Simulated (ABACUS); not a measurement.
Band-structure run, with input and output: Si (part 2 of 2)

Continued. System: Si (Fd-3m, 2 atoms in the cell). Method: Kohn-Sham DFT of a periodic cell, HLE16, PseudoDojo NC SR 0.5 PBE stringent, no spin polarisation (ABACUS 3.10.1); cutoff 489.81 eV, 6×6×6 k-mesh, fermi-dirac of 0.05 eV. The structure derives from a Materials Project entry.

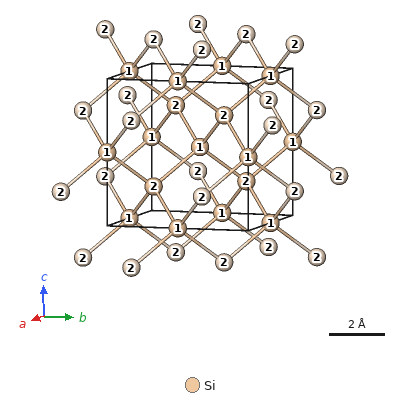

*The structure (ball-and-stick view of the cell 4 times as large as that of the calculation, set on its symmetry axes, seen slightly off an axis; neighbours outside the cell are drawn fainter; atoms are numbered from 1 in the order of the input).*

Log, continued
```
 PW ALGORITHM --------------- ION=   1  ELEC=   5--------------------------------

 Density error is 2.33764900212e-07
                          Error Threshold = 6.94165749708e-08
----------------------------------------------------------
     Energy           Rydberg                 eV
----------------------------------------------------------
 E_KohnSham     -18.1058203452       -246.3423236594
 E_Harris       -18.1055786268       -246.3390349113
 E_Fermi        0.3395764561         4.6201747097
----------------------------------------------------------

 PW ALGORITHM --------------- ION=   1  ELEC=   6--------------------------------

 Density error is 1.82126109801e-09
                          Error Threshold = 2.92206125265e-09
----------------------------------------------------------
     Energy           Rydberg                 eV
----------------------------------------------------------
 E_KohnSham     -18.1058220708       -246.3423471370
 E_KS(sigma->0) -18.1058220690       -246.3423471126
 E_Harris       -18.1058504564       -246.3427333435
 E_band         -0.5648344181        -7.6849665132
 E_one_elec     4.8325612415         65.7503688180
 E_Hartree      1.2759799226         17.3605974815
 E_xc           -7.4577041690        -101.4672706969
 E_Ewald        -16.7566590623       -227.9860426906
 E_entropy(-TS) -0.0000000036        -0.0000000490
 E_descf        0.0000000000         0.0000000000
 E_exx          0.0000000000         0.0000000000
 E_Fermi        0.3398228658         4.6235272859
----------------------------------------------------------

 charge density convergence is achieved
 final etot is -246.34234714 eV
 EFERMI = 4.6235272859 eV
The vacuum level is 7.8674166601 eV

 STATE ENERGY(eV) AND OCCUPATIONS    NSPIN == 1
 1/16 kpoint (Cartesian) = 0.0000 0.0000 0.0000 (242 pws)
       1       -7.76766     0.00925926
       2        3.94001     0.00925925
       3        3.94001     0.00925925
       4        3.94001     0.00925925
       5        6.69724    9.00567e-21
       6        6.69724    9.00567e-21
       7        6.69724    9.00567e-21
       8        7.20256    3.67585e-25
       9        11.8664    1.13715e-65
      10        11.8664    1.13715e-65
      11        13.7594    4.10789e-82
      12        16.1692        0.00000
      13        16.1692        0.00000
      14        16.1692        0.00000

 2/16 kpoint (Cartesian) = 0.043298 0.024998 0.017676 (245 pws)
       1       -7.42088      0.0740741
       2        1.65212      0.0740741
       3        3.51643      0.0740741
       4        3.51643      0.0740741
       5        6.52209    2.39287e-18
       6        7.31881    2.87589e-25
       7        7.31881    2.87589e-25
       8        9.42654    1.41654e-43
       9        11.4264    6.02918e-61
      10        11.4264    6.02918e-61
      11        14.6246        0.00000
      12        15.8929        0.00000
      13        17.7601        0.00000
      14        17.7601        0.00000

 3/16 kpoint (Cartesian) = 0.086596 0.049996 0.035353 (250 pws)
       1       -6.45763      0.0740741
       2       -1.18058      0.0740741
       3        2.97525      0.0740741
       4        2.97525      0.0740741
       5        6.01568    5.99218e-14
       6        7.73545    6.91636e-29
       7        7.73545    6.91636e-29
       8        12.2922    1.81966e-68
       9        12.2922    1.81966e-68
      10        12.4513    7.55194e-70
      11        14.2633    1.37940e-85
      12        18.6273        0.00000
      13        18.6389        0.00000
      14        18.6389        0.00000

 4/16 kpoint (Cartesian) = 0.12989 0.074995 0.053029 (248 pws)
       1       -5.59335      0.0370370
       2       -2.70224      0.0370370
       3        2.77518      0.0370370
       4        2.77518      0.0370370
       5        5.80881    1.87689e-12
       6        7.64844    1.97055e-28
       7        7.64844    1.97055e-28
       8        13.0944    9.80054e-76
       9        14.7422        0.00000
      10        14.7422        0.00000
      11        15.5195        0.00000
      12        15.5195        0.00000
      13        16.0841        0.00000
      14        17.2160        0.00000

 5/16 kpoint (Cartesian) = 0.043298 0.024998 -0.035353 (249 pws)
       1       -7.30209      0.0555556
       2        1.87275      0.0555556
       3        2.84345      0.0555556
       4        2.84345      0.0555556
       5        6.09241    9.68568e-15
       6        8.38885    1.09525e-34
       7        8.38885    1.09525e-34
       8        8.48840    1.49575e-35
       9        10.8708    3.03283e-56
      10        12.3979    1.65053e-69
      11        15.3040        0.00000
      12        16.8964        0.00000
      13        16.8964        0.00000
      14        17.7161        0.00000

 6/16 kpoint (Cartesian) = 0.086596 0.049996 -0.017676 (251 pws)
       1       -6.52316       0.222222
       2      -0.408880       0.222222
       3        2.10675       0.222222
       4        2.30803       0.222222
       5        6.39412    9.28203e-17
       6        8.20326    1.79310e-32
       7        9.00701    1.87218e-39
       8        9.18168    5.69082e-41
       9        13.1628    1.49708e-75
      10        13.2544    2.39840e-76
      11        15.6133        0.00000
      12        17.9016        0.00000
      13        18.0846        0.00000
      14        19.6373        0.00000

[... levels at 10 further k points ...]

------------------------------------------------------------------------------------------
 TOTAL-FORCE (eV/Angstrom)
------------------------------------------------------------------------------------------
                       Si1         0.0000000000         0.0000000000         0.0000000000
                       Si2         0.0000000000         0.0000000000         0.0000000000
------------------------------------------------------------------------------------------

----------------------------------------------------------------
 TOTAL-STRESS (KBAR)
----------------------------------------------------------------
      -140.8514298191        -0.0000000000         0.0000000000
        -0.0000000000      -140.8514298200         0.0000000000
         0.0000000000         0.0000000000      -140.8514298216
----------------------------------------------------------------
 TOTAL-PRESSURE: -140.851430 KBAR

 --------------------------------------------
 !FINAL_ETOT_IS -246.3423471370419691 eV
 --------------------------------------------
```

Standard output
```
,Total thread number: 4,Local thread limit: 96
                              ABACUS v3.10.1

               Atomic-orbital Based Ab-initio Computation at UStc

 dft_functional readin is: GGA_XC_HLE16
 dft_functional in pseudopot file is: PBE
 Please make sure this is what you need
 UNIFORM GRID DIM        : 27 * 27 * 27
 UNIFORM GRID DIM(BIG)   : 27 * 27 * 27
func,idGGA_XC_HLE16 545
 ---------------------------------------------------------
 Self-consistent calculations for electrons
 ---------------------------------------------------------
 SPIN    KPOINTS         PROCESSORS  THREADS
 1       16              4           4
 ---------------------------------------------------------
 Use plane wave basis
 ---------------------------------------------------------
 ELEMENT NATOM       XC
 Si      2
 ---------------------------------------------------------
 Initial plane wave basis and FFT box
 ---------------------------------------------------------
 -------------------------------------------
 SELF-CONSISTENT :
 -------------------------------------------
 START CHARGE      : atomic
 ITER       ETOT/eV          EDIFF/eV         DRHO
 DA1     -2.46273425e+02   0.00000000e+00   8.5636e-02
 DA2     -2.46319794e+02  -4.63692120e-02   9.3892e-03
 DA3     -2.46336754e+02  -1.69602139e-02   1.6403e-04
 DA4     -2.46341884e+02  -5.12951550e-03   5.5533e-06
 DA5     -2.46342324e+02  -4.39869831e-04   2.3376e-07
 DA6     -2.46342347e+02  -2.34776128e-05   1.8213e-09
----------------------------------------------------------------
 TOTAL-STRESS (KBAR)
----------------------------------------------------------------
      -140.8514298191        -0.0000000000         0.0000000000
        -0.0000000000      -140.8514298200         0.0000000000
         0.0000000000         0.0000000000      -140.8514298216
----------------------------------------------------------------
 TOTAL-PRESSURE: -140.851430 KBAR
```

This output came from the following input.

Input
```python
"""ABACUS run from a structure file: ASE reads it, the script writes STRU, KPT and INPUT."""
import re
import subprocess
from ase.io import read
from ase.units import Bohr

atoms = read("Si.cif")
atoms = atoms[(-atoms.numbers).argsort(kind="stable")]  # ABACUS lists atoms element by element
pseudo = {'Si': 'Si.upf'}
orbital = {}
magmoms = None
kmesh = [6, 6, 6]
params = {
    'suffix': 'Si',
    'calculation': 'scf',
    'basis_type': 'pw',
    'pseudo_dir': './',
    'symmetry': 1,
    'dft_functional': 'GGA_XC_HLE16',
    'ecutwfc': 36,
    'pseudo_rcut': 10,
    'nspin': 1,
    'nbands': 14,
    'ks_solver': 'dav',
    'smearing_method': 'fd',
    'smearing_sigma': 0.00367493,
    'scf_thr': 1e-08,
    'scf_nmax': 100,
    'mixing_type': 'broyden',
    'mixing_beta': 0.7,
    'cal_force': 1,
    'cal_stress': 1,
    'out_chg': 1,
    'out_pot': 2,
    'out_elf': 1,
}

symbols = atoms.get_chemical_symbols()
elements = list(dict.fromkeys(symbols))
lines = ["ATOMIC_SPECIES"] + [f"{e} {atoms.get_masses()[symbols.index(e)]:.4f} {pseudo[e]}" for e in elements]
if orbital:
    lines += ["", "NUMERICAL_ORBITAL"] + [orbital[e] for e in elements]
lines += ["", "LATTICE_CONSTANT", f"{1 / Bohr:.10f}", "", "LATTICE_VECTORS"]
lines += [" ".join(f"{x:.10f}" for x in v) for v in atoms.cell]
lines += ["", "ATOMIC_POSITIONS", "Direct"]
for e in elements:
    lines += ["", e, "0.0", str(symbols.count(e))]
    for i, p in enumerate(atoms.get_scaled_positions(wrap=False)):
        if symbols[i] == e:
            mag = "" if magmoms is None else " mag " + " ".join(str(x) for x in (magmoms[i] if isinstance(magmoms[i], list) else [magmoms[i]]))
            lines.append(" ".join(f"{x:.10f}" for x in p) + " 1 1 1" + mag)
open("STRU", "w").write("\n".join(lines) + "\n")
open("KPT", "w").write("K_POINTS\n0\nGamma\n%d %d %d 0 0 0\n" % tuple(kmesh))
open("INPUT", "w").write("INPUT_PARAMETERS\n" + "".join(f"{k:<20s}{v}\n" for k, v in params.items()))

done = subprocess.run(['mpirun', '-np', '4', 'abacus'])
if done.returncode:
    raise SystemExit(done.returncode)
log = open("OUT.Si/running_scf.log").read()
print("final energy (eV):", re.findall(r"FINAL_ETOT_IS (\S+)", log))
```

File Si.cif
```
data_Si
_cell_length_a 3.84927886
_cell_length_b 3.84927886
_cell_length_c 3.84927886
_cell_angle_alpha 60.00000000
_cell_angle_beta 60.00000000
_cell_angle_gamma 60.00000000
_space_group_name_H-M_alt 'P1'
_space_group_name_Hall 'P 1'
_space_group_IT_number 1
loop_
_space_group_symop_operation_xyz
'x,y,z'
loop_
_atom_site_label
_atom_site_type_symbol
_atom_site_symmetry_multiplicity
_atom_site_Wyckoff_symbol
_atom_site_fract_x
_atom_site_fract_y
_atom_site_fract_z
_atom_site_occupancy
Si1 Si 1 a 0.5000000000 0.5000000000 0.5000000000 1
Si2 Si 1 a 0.7500000000 0.7500000000 0.7500000000 1
```

File INPUT
```
INPUT_PARAMETERS
suffix              Si
calculation         scf
basis_type          pw
pseudo_dir          ./
symmetry            1
dft_functional      GGA_XC_HLE16
ecutwfc             36
pseudo_rcut         10
nspin               1
nbands              14
ks_solver           dav
smearing_method     fd
smearing_sigma      0.00367493
scf_thr             1e-08
scf_nmax            100
mixing_type         broyden
mixing_beta         0.7
cal_force           1
cal_stress          1
out_chg             1
out_pot             2
out_elf             1
```

File STRU
```
ATOMIC_SPECIES
Si 28.0850 Si.upf

LATTICE_CONSTANT
1.8897261258

LATTICE_VECTORS
3.8492788600 0.0000000000 0.0000000000
1.9246394300 3.3335732790 0.0000000000
1.9246394300 1.1111910930 3.1429230282

ATOMIC_POSITIONS
Direct

Si
0.0
2
0.5000000000 0.5000000000 0.5000000000 1 1 1
0.7500000000 0.7500000000 0.7500000000 1 1 1
```

File KPT
```
K_POINTS
0
Gamma
6 6 6 0 0 0
```

Command:
```bash
OMP_NUM_THREADS=1 python run_abacus.py > log
```

Key numbers

| quantity | value |
| --- | --- |
| outcome | converged |
| space group (tolerance 0.01 Å) | Fd-3m (227) |
| electrons treated | 8 |
| free energy | −246.3423 eV |
| Fermi energy of the self-consistent step | 4.624 eV |
| gap on the k-point mesh | 1.41 eV |
| pressure | −14.09 GPa |
| largest force (length of the vector) | under 0.001 eV/Å |
| hardware | 4 threads of Intel Xeon @ 2.90GHz (Ice Lake), 16 GiB of memory available, shared host |

Remarks

The cell is under a tension of 14.1 GPa at this level, so it is not at its equilibrium volume.
